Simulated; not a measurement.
```xyz
34
Lattice="15.9669 0.0000 0.0000 0.0000 3.7927 0.0000 -5.9489 0.0000 7.9522" Properties=species:S:1:pos:R:3 pbc="T T T"
Li    4.7155    1.8963    1.9141
Li   12.6988    0.0000    1.9141
Li   -2.6808    0.0000    6.0381
Li    5.3025    1.8963    6.0381
Nb    0.4756    1.8963    6.7884
Nb    8.4591    0.0000    6.7884
Nb    2.4892    0.0000    4.5982
Nb   10.4727    1.8963    4.5982
Nb   -0.4546    1.8963    3.3540
Nb    7.5289    0.0000    3.3540
Nb    1.5590    0.0000    1.1637
Nb    9.5424    1.8963    1.1637
O     1.8455    1.8963    4.7016
O     9.8290    0.0000    4.7016
O     1.1440    1.8963    1.7355
O     9.1275    0.0000    1.7355
O     5.1386    1.8963    0.0472
O    13.1221    0.0000    0.0472
O    -0.9429    1.8963    5.1789
O     7.0406    0.0000    5.1789
O    -3.9215    1.8963    5.4608
O     4.0620    0.0000    5.4608
O     5.9559    0.0000    2.4913
O    13.9394    1.8963    2.4913
O     2.9774    0.0000    2.7733
O    10.9609    1.8963    2.7733
O     0.0000    0.0000    0.0000
O     7.9835    1.8963    0.0000
O    -3.1040    0.0000    7.9050
O     4.8794    1.8963    7.9050
O     0.8906    0.0000    6.2167
O     8.8740    1.8963    6.2167
O     0.1891    0.0000    3.2506
O     8.1726    1.8963    3.2506
```

Space group C2/m; a cell that goes back to a database of computed crystals (as listed there, or changed since), not necessarily the ambient phase; not relaxed (largest force 1.5 eV/Å); computed pressure about −8 GPa in this cell.

These are results of DFT, r2SCAN, plane-wave PAW, default files, scalar-relativistic, frozen cores, not measurements.

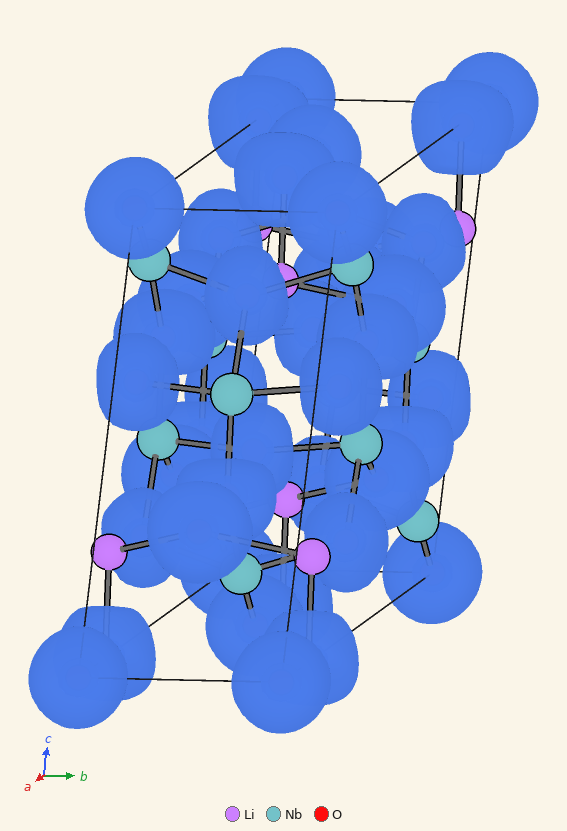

Li$_{2}$Nb$_{4}$O$_{11}$. Isosurface of the ELF at 0.7 (blue), seen slightly off an axis. Only the valence region is drawn (cores and ρ < 0.01 e/Å³ removed). Sticks mark near contacts.

In a PAW calculation such maps are meaningful between the atoms, not at the nuclei.

**What do the ELF domains correspond to?**

At this value the surface marks out 22 regions wrapped around O (the valence shell of each), counted in one cell of 34 atoms. Any copies at cell faces, edges or corners count once. Along the contacts the grid gives the following. Nb–O (1.77 Å): the ELF peaks at about 0.75 in the valence shell of O, 0.5 Å from its nucleus, and drops to about 0.35 between the two atoms. Li–O (1.91 Å): the ELF peaks at about 0.85 in the valence shell of O, 0.6 Å from its nucleus, and falls to about 0 next to Li: a closed-shell, largely ionic contact.

The run behind this (17 atoms in its input) took 73 s (wall time) on one thread of AMD EPYC 9R14 (Zen 4), with a peak memory of 1.4 GiB. The command was `dft run input.yaml --threads 1 --pin off --max-ram 3072MiB --backend cpu --events-out ev --progress --plain --runs-dir out`. The host was shared, and the program was a development build.
